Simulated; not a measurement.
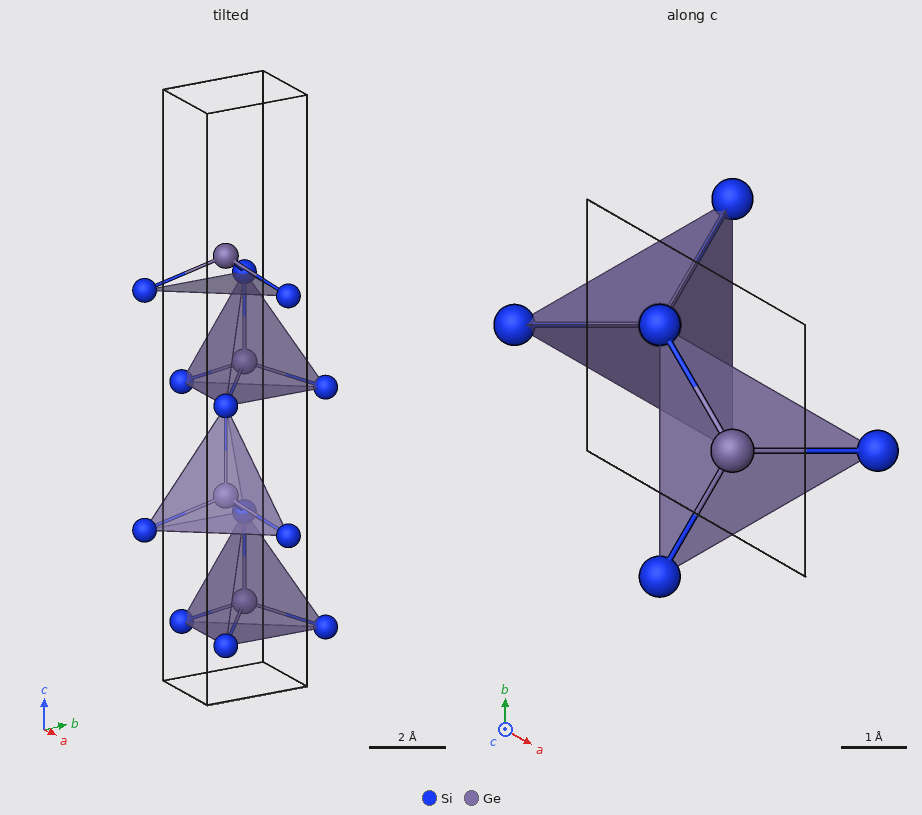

The structure above is drawn in polyhedral style and viewed slightly off an axis and along the c axis. The edges of the conventional unit cell are marked. Some atoms of the next cells are drawn as well.

The stoichiometry is SiGe. The atoms follow space group P3m1 (No. 156); the Bravais lattice is primitive hexagonal. The cell comprises 4 formula units: 4 Si, 4 Ge. Numbers of contacts at bonding distance: Si 3 to 4 (mean 3.8) and Ge 3 to 4 (mean 3.8). The contacts within bonding distance build SiGe layers parallel to (001).

The model was built from a structure listed in the Materials Project. The crystal was then opened or pressed together across a cut. The program was used for an electronic-structure calculation on it.

Run time: the LDA single point behind this (8 atoms in its input) took 9.6 s of wall time on 2 threads of Intel Xeon 6975P-C (Granite Rapids), with a peak memory of 0.61 GiB. The host was shared, and the program was a development build.
